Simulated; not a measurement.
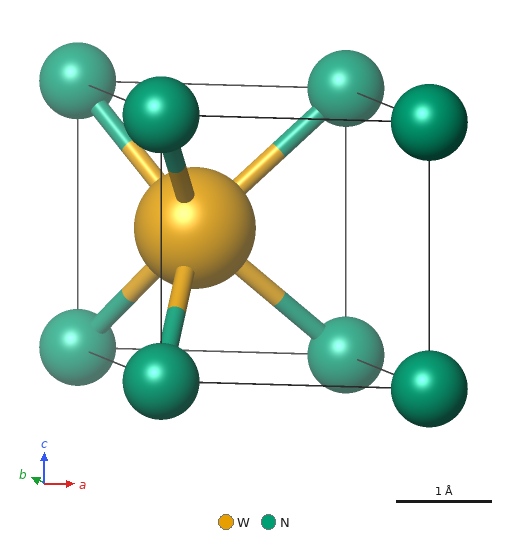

The starting point is a symmetric starting cell of WN. Style: ball-and-stick. Shown: the cell of the calculation, slightly off an axis.

All numbers below come from an electronic-structure code, DFT PBE, scalar-relativistic, plane waves, PAW. Set-up: plane-wave cutoff 420 eV; k-point mesh 18 × 18 × 14; occupations gaussian; smearing width 0.1 eV; no spin polarisation.

Change: The cell is strained by +2.8 % along c and −6.2 % across it (volume −9.5 %), the atoms keeping their fractional coordinates. No relaxation follows. The starting cell wasn't computed here and needn't be at equilibrium, so pressure and forces aren't due to the change alone.

Input file:
```yaml
crystal:
  lattice:
    - [2.7111943119, 0.0, 0.0]
    - [-1.355597156, 2.3479631488, 0.0]
    - [0.0, 0.0, 2.9096079]
  atoms:
    - { symbol: W, position: [0.3333333333, 0.6666666667, 0.5] }
    - { symbol: "N", position: [0.0, 0.0, 0.0] }
basis:
  ecutwfc: 420
kpoints:
  mp_grid: { grid: [18, 18, 14] }
hamiltonian:
  xc: pbe
scf:
  occupations: { method: gaussian, width: 0.1 }
output:
  forces: true
  stress: true
  eigenvalues: true
  populations: true
```

Run as
```bash
dft run input.yaml --threads 1 --pin off --max-ram 1331MiB --backend cpu --events-out ev --progress --plain --runs-dir out
```

What is the effect?

Near-neighbour distances before and after: W–W 2.890 → 2.711 Å, W–W 2.830 → 2.910 Å, N–W 2.188 → 2.137 Å. The space group stays P-6m2 (No. 187). The pressure is 51.2 GPa (not all of it need come from the change, since the unchanged cell can be under pressure at this level too). The principal stresses (compression positive) are 34.2 GPa along c and 59.7 GPa across it. All forces vanish by symmetry.

Drawn alike, the variant:

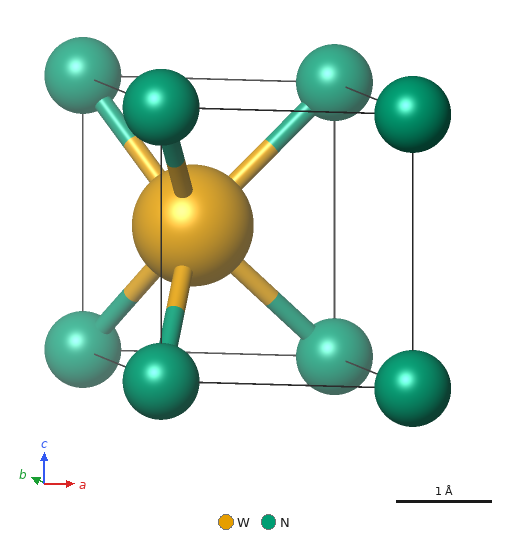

Timing: the PBE single point behind this (2 atoms in its input) needed 8.7 s of wall time on one thread (processor not recorded). The program was a development build.
